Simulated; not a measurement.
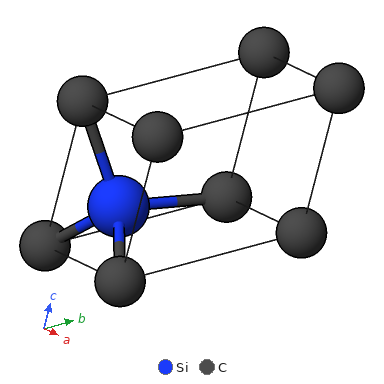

System: interstitial (added C) in SiC. The picture shows the cell.

Structure:
```yaml
crystal:
  lattice:
    - [0.00000, 2.18990, 2.18990]
    - [2.18990, 0.00000, 2.18990]
    - [2.18990, 2.18990, 0.00000]
  atoms:
    - { symbol: Si, position: [0.25000, 0.25000, 0.25000] }
    - { symbol: C, position: [0.00000, 0.00000, 0.00000] }
```

How it was computed, with an electronic-structure code: charge states of a point defect in a periodic supercell, each relaxed, energies over the elements' standard states with the Fermi level at the host's valence band top, point-charge and potential alignment terms added, no band filling term, levels over that top; plane waves with PAW datasets; energies extrapolated to zero smearing. Level: PBE, allowed.

host atoms in supercell 32; wave cutoff 420 eV; k mesh 2×2×2; occupations Gaussian; smearing width 0.01 eV; k shift (0.5, 0.5, 0.5) (mesh steps); start displacement 0.06 Å; defect kind interstitial; added element C; defect place (0.75, 0.75, 0.75) (fraction of the host cell vector); host gap 1.373 eV; static dielectric xx yy zz (10.39, 10.39, 10.39).

What does the calculation give for the formation energy of each charge state against the Fermi level?

The stable charge changes at 0.49 eV (+2/+1) and 0.94 eV (+1/0) above the valence band top. Of the charges run, the lowest is +2 at the valence band top, +1 at mid-gap and 0 at the conduction band bottom, 1.37 eV higher. With the Fermi level at mid-gap the formation energy is 6.8 eV against the elements' standard states.

| charge | formation energy with the Fermi level at the valence band top (eV) |
| --- | --- |
| +3 | 6.37 |
| +2 | 5.60 |
| +1 | 6.09 |
| 0 | 7.03 |

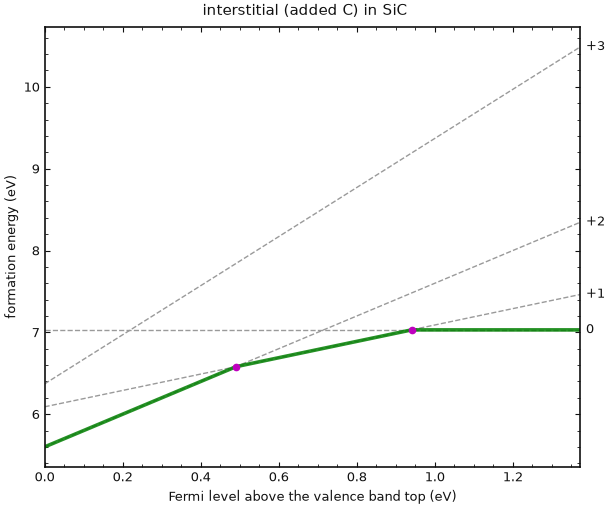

The thick line follows the lowest charge state; the axis spans the host's computed gap.

Note: a crossing between the sampled k points may be missed; charged cell in a neutralising background; coarse k mesh; random start near the defect, other minima possible; small supercell.

Wall times: PBE single point (32 atoms), 2.5 s on 4 threads of Arm Neoverse V1; PBE relaxation (4 runs, 33 atoms), 7.2 to 49 s each on 4 threads of AMD EPYC 9R45 (Zen 5). Launch command of the longest: `dft run input.yaml --threads 4 --pin off --max-ram 10240MiB --backend cpu --events-out ev --progress --plain --runs-dir out`. The times give a sense of scale, and aren't a controlled comparison. The machines were shared, and the program was a development build.
